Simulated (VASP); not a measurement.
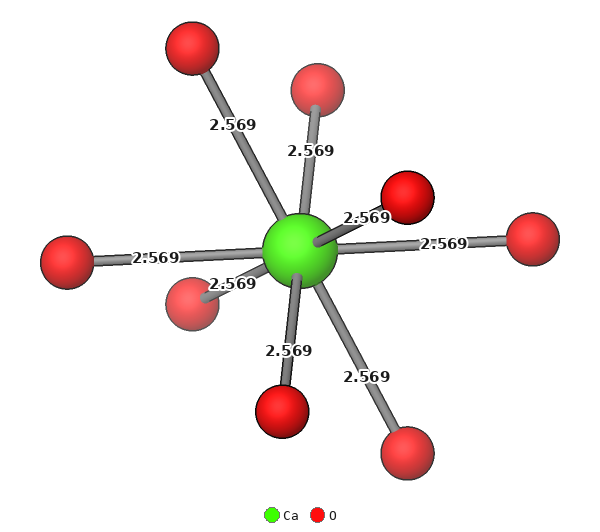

The surroundings of site Ca1 (at 0.500, 0.500, 0.500) in CaFeO₂ (P4/mmm), with bond lengths in Å.

The cell is taken from an entry of the Crystallography Open Database, as set up for an electronic-structure calculation.

```
Fe Ca O
1.0
     3.89079    0.00000    0.00000
     0.00000    3.89079    0.00000
     0.00000    0.00000    3.35433
Fe Ca O
1 1 2
Cartesian
  0.0000 0.0000 0.0000
  1.9454 1.9454 1.6772
  0.0000 1.9454 0.0000
  1.9454 0.0000 0.0000
```

Bond valence s = exp((R0 − d)/b), R0 fitted to published crystal structures with b = 0.37 Å; R0 in Å: Ca2+–O 1.950.

**Calculate the bond-valence sum of Ca1 from the bonds drawn.**

8 × 0.188 = 1.50 v.u., against a formal valence of 2: underbonded (bonds long for this ion) by 0.50.

Further R0 (Å): Fe2+–O 1.723.

**And over the whole structure?**

```
site              x, y, z  formal valence  bond-valence sum  difference
 Fe1  0.000, 0.000, 0.000              +2              2.22        0.22
 Ca1  0.500, 0.500, 0.500              +2              1.51       -0.49
  O1  0.000, 0.500, 0.000              −2              1.87       -0.13
```

These sums include all anions within 5 Å. The global instability index (root mean square of the differences over all atoms) is 0.28 v.u.: above 0.2, which by the usual rule of thumb marks a strained structure. The cell was not relaxed for this table, and a volume that is off by a few per cent shifts all sums together.

Run time: the PBE single point behind this (4 atoms in its input) needed 2.3 min of wall time on one MPI rank of Intel Xeon Platinum 8488C (Sapphire Rapids). The command was `mpirun -np 1 vasp_std > vasp.out`. The host was shared with other jobs.
